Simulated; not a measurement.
## Elastic-constant calculation, with input and output: SnAs (part 2 of 2)

Continued. System: SnAs (Fm-3m, 2 atoms in the cell). Method: DFT, LDA, all-electron PAW with datasets made for the crystal, scalar-relativistic; elastic constants from stresses of strained cells, no spin polarisation; 12×12×12 k-mesh, Fermi–Dirac smearing of 0.1 eV. The structure derives from an entry of the Crystallography Open Database. It belongs to a series of runs on one base structure; here: crystal datasets in place of LAPW.

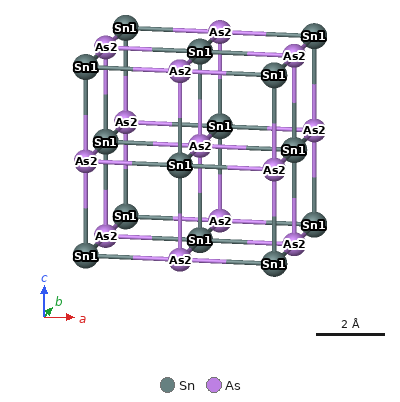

**Figure 1.** The input geometry (ball-and-stick view of the cell 4 times as large as that of the calculation, set on its symmetry axes, seen slightly off an axis; atoms are numbered from 1 in the order of the input).

## Output, continued
```
SCF iter   1: F=—  HF=-229386.698397 eV  |F-HF|=—  |Δ(HF+E_count)|=         —  Δρ=1.03e-4  dr2=6.89e-6  ethr=2.26e-7  ⟨swp⟩=4.1  Hψ=23254  notcnv=0
preconditioner: auto → Kerker (q_TF=auto, 2.358 Å⁻¹)  [metal: Δε(μ)=0.012 eV  Ē_g=18.421 eV  σ=0.100 eV  W_gap=0.03  n_scr=14 (ndim 8)  ℏωp=24.0 eV  f_vac=0.000  D(μ)=0.47/eV (n_scr^D=0)]
SCF iter   2: F=—  HF=-229386.698395 eV  |F-HF|=—  |Δ(HF+E_count)|=   1.18e-6  Δρ=6.62e-5  dr2=3.23e-6  ethr=3.63e-8  ⟨swp⟩=2.2  Hψ=6795  notcnv=0  defer=1
iter 3 solved again at ethr=7.50e-10 eV; its pass at ethr=1.70e-8 eV (dr2=1.43e-7 eV) is discarded
SCF iter   3: F=—  HF=-229386.698394 eV  |F-HF|=—  |Δ(HF+E_count)|=   9.29e-7  Δρ=1.33e-5  dr2=1.41e-7  ethr=7.50e-10  ⟨swp⟩=2.0  Hψ=14041  notcnv=0
SCF iter   4: F=—  HF=-229386.698394 eV  |F-HF|=—  |Δ(HF+E_count)|=   2.46e-8  Δρ=7.04e-6  dr2=3.86e-8  ethr=7.41e-10  ⟨swp⟩=2.0  Hψ=6698  notcnv=0
SCF iter   5: F=—  HF=-229386.698394 eV  |F-HF|=—  |Δ(HF+E_count)|=   7.45e-9  Δρ=9.61e-7  dr2=3.45e-10  ethr=2.03e-10  ⟨swp⟩=2.3  Hψ=8763  notcnv=0
SCF iter   6: F=—  HF=-229386.698394 eV  |F-HF|=—  |Δ(HF+E_count)|=  8.73e-11  Δρ=1.55e-7  dr2=8.93e-12  ethr=1.81e-12  ⟨swp⟩=3.0  Hψ=7496  notcnv=0
SCF iter   7: F=—  HF=-229386.698394 eV  |F-HF|=—  |Δ(HF+E_count)|=  8.73e-11  Δρ=4.30e-8  dr2=7.83e-13  ethr=1.00e-12  ⟨swp⟩=2.0  Hψ=6699  notcnv=0
SCF iter   8: F=—  HF=-229386.698394 eV  |F-HF|=—  |Δ(HF+E_count)|=  5.82e-11  Δρ=1.95e-8  dr2=1.52e-13  ethr=1.00e-12  ⟨swp⟩=2.0  Hψ=6699  notcnv=0
SCF iter   9: F=-229386.698394 eV  HF=-229386.698394 eV  |F-HF|=8.73e-11  |Δ(HF+E_count)|=  2.91e-11  Δρ=7.81e-9  dr2=2.43e-14  ethr=1.00e-12  ⟨swp⟩=2.0  Hψ=6698  notcnv=0
SCF 4 converged in 9 iterations: F = -229386.698394 eV  dr2 = 2.43e-14
  Residual-converged pass: ⟨swp⟩=3.0  Hψ=8837  notcnv=0  max |occ|·‖R‖ = 9.6e-9 eV (tolerance 1.0e-8 eV)  dr2=2.39e-14  dr2_onsite=2.47e-14  max |Δocc| = 1.2e-8
iter 1 solved again at ethr=2.34e-11 eV; its pass at ethr=1.00e-1 eV (dr2=4.44e-9 eV) is discarded
SCF iter   1: F=—  HF=-229386.698394 eV  |F-HF|=—  |Δ(HF+E_count)|=         —  Δρ=2.50e-6  dr2=4.39e-9  ethr=2.34e-11  ⟨swp⟩=4.6  Hψ=23095  notcnv=0
preconditioner: auto → Kerker (q_TF=auto, 2.358 Å⁻¹)  [metal: Δε(μ)=0.013 eV  Ē_g=18.421 eV  σ=0.100 eV  W_gap=0.03  n_scr=14 (ndim 8)  ℏωp=24.0 eV  f_vac=0.000  D(μ)=0.47/eV (n_scr^D=0)]
SCF iter   2: F=—  HF=-229386.698394 eV  |F-HF|=—  |Δ(HF+E_count)|=   1.77e-8  Δρ=1.47e-6  dr2=1.50e-9  ethr=2.31e-11  ⟨swp⟩=2.2  Hψ=6791  notcnv=0
iter 3 solved again at ethr=1.00e-12 eV; its pass at ethr=7.89e-12 eV (dr2=9.03e-11 eV) is discarded
SCF iter   3: F=—  HF=-229386.698394 eV  |F-HF|=—  |Δ(HF+E_count)|=   1.34e-9  Δρ=3.87e-7  dr2=8.97e-11  ethr=1.00e-12  ⟨swp⟩=2.0  Hψ=13949  notcnv=0
SCF iter   4: F=—  HF=-229386.698394 eV  |F-HF|=—  |Δ(HF+E_count)|=  5.82e-11  Δρ=9.71e-8  dr2=6.20e-12  ethr=1.00e-12  ⟨swp⟩=2.0  Hψ=6700  notcnv=0
SCF iter   5: F=—  HF=-229386.698394 eV  |F-HF|=—  |Δ(HF+E_count)|=   4.63e-9  Δρ=5.25e-8  dr2=7.14e-13  ethr=1.00e-12  ⟨swp⟩=2.4  Hψ=6898  notcnv=0
SCF iter   6: F=—  HF=-229386.698394 eV  |F-HF|=—  |Δ(HF+E_count)|=  8.73e-11  Δρ=1.58e-8  dr2=9.83e-14  ethr=1.00e-12  ⟨swp⟩=2.0  Hψ=6699  notcnv=0
SCF iter   7: F=-229386.698394 eV  HF=-229386.698394 eV  |F-HF|=2.91e-11  |Δ(HF+E_count)|=  1.16e-10  Δρ=3.07e-9  dr2=4.32e-15  ethr=1.00e-12  ⟨swp⟩=2.0  Hψ=6697  notcnv=0
SCF 5 converged in 7 iterations: F = -229386.698394 eV  dr2 = 4.32e-15
  Residual-converged pass: ⟨swp⟩=3.0  Hψ=9114  notcnv=0  max |occ|·‖R‖ = 9.9e-9 eV (tolerance 1.0e-8 eV)  dr2=4.19e-15  dr2_onsite=2.04e-14  max |Δocc| = 4.0e-11
SCF converged after 13 iterations
Free energy (F): -229386.698514 eV
Harris-Foulkes:  -229386.698514 eV  (|F-HF|=5.82e-11)
Internal energy: -229386.681656 eV  (E = F + TS)
E sigma→0 (E₀):  -229386.690085 eV
Entropy (-TS):   -0.016857 eV (-8.429 meV/atom)
Past the cutoff: the bands carry plane waves up to 1.75 times it, of which those up to 1.5 times it add -0.000128 eV an atom, each by itself; the spheres take 0.000300 eV an atom off the energy for waves past 1.75 times it
By the cutoff:   a pressure is off by up to 0.007 GPa (1.2 times the spheres' own share and the shells' term, over an atom's volume, and 0.004 GPa: a bound that held against runs at twice the plane waves)
Past the cutoffs: a stress includes 0.0009 GPa for waves and charges beyond them, in addition to the slope of what the spheres take
In the spheres:  the bands' charges fall short by 1.0e-6 e at most (sound up to 1e-3), those of shells solved beside the bands by 4.3e-8 e (sound up to 5e-4)
Fermi energy:    13.297407 eV
--- Per-component energies (eV) ---
  E_band       = -11.790926
  E_kinetic    = 168.029759
  E_local      = -2107.821317  (includes V_loc(G=0)·N_el)
  E_nonlocal   = 177.068584
  E_hartree    = 1059.949636
  E_xc         = -119.955900
  E_vxc        = -144.936728  (∫ρ·V_xc dr)
  E_paw        = -233895.239356  (= ΣΔE_a)
  E_vpaw       = -8587.531944  (= ΣTr[D̂ρ^β])
  E_ewald      = -3032.214509
  E_smearing   = -0.016857  (= −TS)
  E_closure    = 8363.501445  (closes the sum)
  Σ components = -229386.698514   (vs F -229386.698514, Δ=0.00e0)
  The terms above E_closure are by the made datasets' own strengths, without shells solved beside the bands.
--- Forces (eV/Å), atoms counted from 1 ---
  atom   1  Sn    -0.00000000     0.00000000     0.00000000
  atom   2  As     0.00000000    -0.00000000     0.00000000
  max |Σ_I F_I| component: 1.68e-29 eV/Å
--- Stress (GPa, compression-positive) ---
        0.003629      -0.000000      -0.000000
       -0.000000       0.003629      -0.000000
        0.000000       0.000000       0.003629
  P = ⅓ Tr σ = 0.0036 GPa (0.036 kbar)
  It holds what live shells' own plane waves past their cutoff add
--- Band table (eV; the first three rows and the last of 72) ---
  k-point 0: bands = ["-8.1797", "-8.1797", "-8.1659", "-8.1659", "-8.1659", "-0.1495", "10.6332", "12.1547", "12.1547", "12.1547", "18.8126", "18.8126", "18.8126", "19.3933"]
  k-point 1: bands = ["-8.1806", "-8.1806", "-8.1656", "-8.1645", "-8.1645", "-0.0639", "9.8728", "12.1645", "12.1645", "12.7483", "18.2576", "18.2668", "18.2668", "19.3946"]
  k-point 2: bands = ["-8.1836", "-8.1836", "-8.1650", "-8.1603", "-8.1603", "0.1901", "8.6001", "12.2024", "12.2024", "13.4985", "17.2758", "17.2758", "17.4388", "19.4331"]
  k-point 71: bands = ["-8.2205", "-8.1801", "-8.1556", "-8.1556", "-8.1289", "2.8110", "6.0558", "8.3171", "8.3171", "14.2236", "15.4617", "19.3239", "19.3239", "22.2680"]
--- Elastic constants: 2 strain directions × 2 members + reference (group order 48) ---
  dense FFT box of the reference and of every strained cell: 24×24×24
  strains applied: 11, 23; error gains: componentwise 1.00 (the most a stress slope's error grows in a printed constant), spectral 1.73 (1 for all six strains in a standard setting)
  C = ∂σ_k/∂η_j (tension-positive GPa; Voigt order 11 22 33 23 13 12):
       173.655     28.604     28.604      0.000      0.000     -0.000
        28.604    173.655     28.604     -0.000      0.000      0.000
        28.604     28.604    173.655      0.000     -0.000     -0.000
        -0.000      0.000      0.000     33.773     -0.000      0.000
         0.000      0.000     -0.000      0.000     33.773      0.000
        -0.000      0.000     -0.000     -0.000      0.000     33.773
  reference stress σ⁰ (GPa):     -0.004     -0.004     -0.004      0.000     -0.000      0.000
  C* (energy form; C + prestress term) asymmetry max|C*_kj − C*_jk| = 2.487e-14 GPa — a small one proves nothing (zero by symmetry where the batch's group is 432, −43m or m−3m); a large one is finite-difference/SCF noise where every solve meets its electron count
  moduli (Voigt/Reuss/Hill, GPa): K = 76.95/76.95/76.95   G = 49.27/42.95/46.11   E = 115.31   ν = 0.250
  mechanically stable: yes (min eigenvalue of sym C = 33.77 GPa)
  where every solve meets its electron count the energy-path curvature estimates C_jj along a normal strain and C_jj − ¼(σ⁰_aa + σ⁰_bb) along a shear (ab), closely only under elastic.basis: deformed
  strain η (Voigt 11):  stress-route row diagonal C_11 = 173.65 GPa, energy-path curvature d²(F+E_count)/dδ²/Ω₀ = 173.60 GPa
         δ    σ_11 (GPa)             F (eV)   n_scf  n_hpsi   n_pw
    -5.000e-3      -0.9002     -229386.6978778      10   60286    448   relax 0 steps, max|allowed force component| 7.10e-30 eV/Å
     5.000e-3       0.8364     -229386.6979153       8   50770    448   relax 0 steps, max|allowed force component| 1.24e-29 eV/Å
  strain η (Voigt 23):  stress-route row diagonal C_44 = 33.77 GPa, energy-path curvature d²(F+E_count)/dδ²/Ω₀ = 33.78 GPa
         δ    σ_23 (GPa)             F (eV)   n_scf  n_hpsi   n_pw
    -5.000e-3      -0.1689     -229386.6983937       9   95980    448   relax 0 steps, max|allowed force component| 2.94e-29 eV/Å
     5.000e-3       0.1689     -229386.6983937       7   79943    448   relax 0 steps, max|allowed force component| 1.55e-29 eV/Å
```

## File elastic.tsv
```
# convention: tension-positive GPa; Voigt order 11 22 33 23 13 12; engineering shear strains; stresses and constants hold the Pulay correction, whose part of sigma0, of c and of each member's stress the lines and columns named pulay_correction_..._gpa give (of
# sigma0_gpa = -3.6287543674e-3 -3.6287543674e-3 -3.6287543674e-3 1.3896667098e-16 -1.3896667098e-16 3.0109445380e-16
# pulay_correction_sigma0_gpa = -3.1179863488e-4 -3.1179863488e-4 -3.1179863488e-4 1.3252894495e-22 2.2088157492e-22 -2.6505788991e-22
# published_state_doubts = printed_levels_off
# c_energy_asymmetry_gpa = 2.4868995752e-14
# group_order = 48
# error_gain_componentwise = 1.0000000000e0	error_gain_spectral = 1.7320508076e0
# k_voigt_gpa = 7.6954431339e1	k_reuss_gpa = 7.6954431339e1	k_hill_gpa = 7.6954431339e1
# g_voigt_gpa = 4.9274252956e1	g_reuss_gpa = 4.2953982100e1	g_hill_gpa = 4.6114117528e1
# youngs_gpa = 1.1530966024e2	poisson = 2.5026419698e-1
# min_eigenvalue_gpa = 3.3773474847e1	stable = true
# k	c_k1_gpa	c_k2_gpa	c_k3_gpa	c_k4_gpa	c_k5_gpa	c_k6_gpa	c_energy_k1_gpa	c_energy_k2_gpa	c_energy_k3_gpa	c_energy_k4_gpa	c_energy_k5_gpa	c_energy_k6_gpa	pulay_correction_c_k1_gpa	pulay_correction_c_k2_gpa	pulay_correction_c_k3_gpa	pulay_correction_c_k4_gpa	pu
```

The run was set up as follows.

## Input
```yaml
crystal:
  lattice:
    - [0.0, 2.83498460102, 2.83498460102]
    - [2.83498460102, 0.0, 2.83498460102]
    - [2.83498460102, 2.83498460102, 0.0]
  atoms:
    - { symbol: Sn, position: [0.0, 0.0, 0.0] }
    - { symbol: As, position: [0.5, 0.5, 0.5] }
kpoints:
  mp_grid: { grid: [12, 12, 12] }
scf:
  occupations: { method: fermi_dirac, width: 0.1 }
hamiltonian:
  xc: lda
  pseudopotentials: { kind: all_electron, datasets: crystal }
elastic:
  mode: relaxed_ion
  stencil: two_point
  amplitude: 0.005
```

Launch command:
```bash
dft run input.yaml --threads 1 --pin off --max-ram 2560MiB --backend cpu --events-out ev --progress --plain --runs-dir out
```

## Summary

```json
{"quantity": "outcome", "value": "converged"}
{"quantity": "space group (tolerance 0.01 Å)", "value": "Fm-3m (225)"}
{"quantity": "electrons in bands", "value": "19"}
{"quantity": "free energy", "value": "−229386.6985 eV"}
{"quantity": "Fermi energy", "value": "13.297 eV"}
{"quantity": "pressure", "value": "0.00 GPa"}
{"quantity": "largest force (length of the vector)", "value": "under 0.001 eV/Å"}
{"quantity": "hardware", "value": "1 thread of Intel Xeon (Granite Rapids), 64 GiB of memory available, shared host"}
{"quantity": "wall time", "value": "46 s"}
{"quantity": "peak memory", "value": "0.78 GiB"}
```

Warnings of the run: some printed levels are not accurate.
